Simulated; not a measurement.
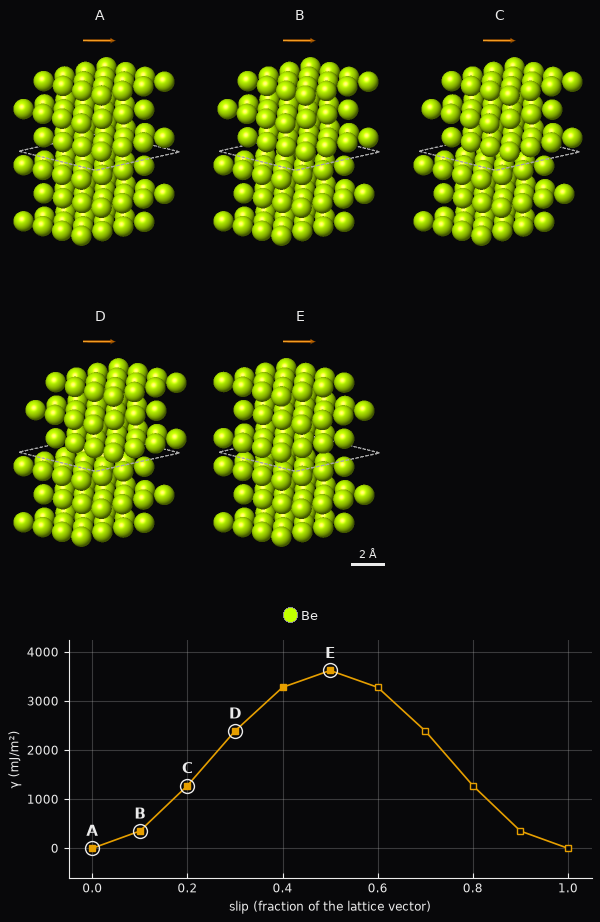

Crystalline Be (Im-3m): the crystal above a cut along the (0 1 1) plane of the conventional cell (between a plane of Be below and one of Be above, 1.77 Å apart) is slid rigidly by fractions of an in-plane lattice vector 2.50 Å long (a generalised stacking fault). One cut stands in each cell, which starts 10.6 Å high; nothing is relaxed, and the dashed outline marks the cut, the arrow on top the direction of slip. The lettered frames are marked on the plot. Hollow markers are points alike by symmetry, not computed again. A spheres-only model of the layers on both sides of the cut, seen from the side, nearly along the cut plane.

These are results of DFT PBE, scalar-relativistic, plane waves, PAW, not measurements. (plane-wave cutoff 420 eV; k-point mesh 28 × 28 × 6; occupations gaussian; smearing width 0.15 eV; no spin polarisation). Energies (free energies at the smearing named) are counted from the relaxed crystal.

Describe the profile.

The curve starts and ends at zero, since a full lattice vector restores the crystal. Its highest computed point is 3624 mJ/m² at slip 0.50, which the unstable stacking-fault energy of this rigid path equals or slightly exceeds. No local minimum shows among the points, so there is no metastable fault on this line. The path is symmetric about half-way. Relaxation across the fault would lower the values.

Run times: 6 of the runs behind this (PBE single point; inputs of 6 atoms) took 16 to 27 s of wall time each (median 21 s), on 2 threads of Arm Neoverse V1. Launch command: `dft run input.yaml --threads 2 --pin off --max-ram 5120MiB --backend cpu --events-out ev --progress --plain --runs-dir out`. The hosts were shared, so the times are rough. The program was a development build.
